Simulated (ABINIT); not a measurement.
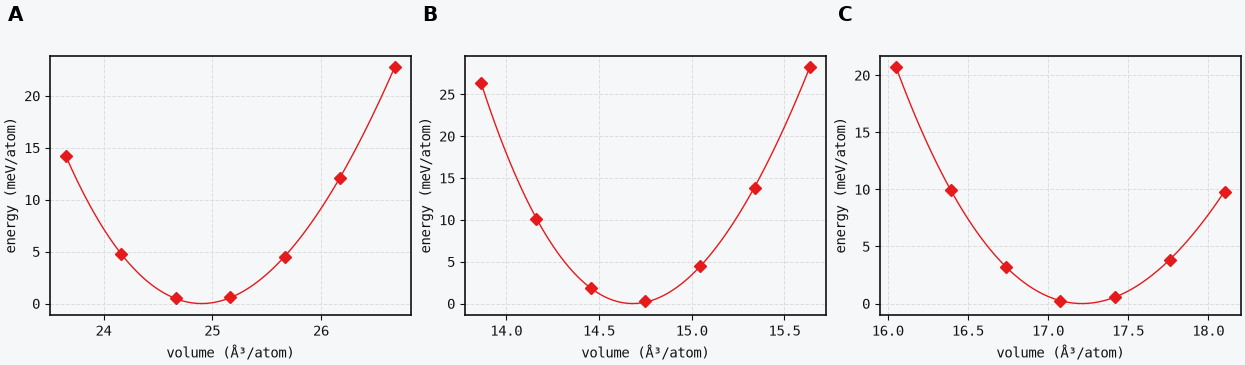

Each panel shows the energy against volume for one of these solids: InP, F-43m (No. 216); Pd, Fm-3m (No. 225); ScAl₃, Pm-3m (No. 221).

Calculation (ABINIT 10.8.3): plane-wave DFT, no spin polarisation; energies at scaled volumes of the given cell, shape and fractions fixed, counted from the fit's minimum, third-order Birch-Murnaghan fit. Level: PBE with D2.

### Which panel belongs to which solid?

A is InP (energy from 0.49 meV/atom to 22.73 meV/atom, V0 24.9 Å³/atom, B0 65.8 GPa); B is Pd (energy from 0.26 meV/atom to 28.21 meV/atom, V0 14.68 Å³/atom, B0 166 GPa); C is ScAl₃ (energy from 0.25 meV/atom to 20.68 meV/atom, V0 17.21 Å³/atom, B0 74.9 GPa).

For InP, limits of the calculation: pressures at fixed basis lie under the slope of the energies; the cutoff is too low for a sound stress, which is left out.

For Pd, limits of the calculation: pressures at fixed basis lie under the slope of the energies.

For ScAl₃, limits of the calculation: pressures at fixed basis lie under the slope of the energies.

Timing: 3 timed runs behind this (PBE+D2 equation of state) took 1.7 to 2 min of wall time each, on one thread of Arm Neoverse V1 or Intel Xeon 6975P-C (Granite Rapids). Launch command: `abinit run.abi > log 2>&1`. The hosts were shared, so the times are rough.
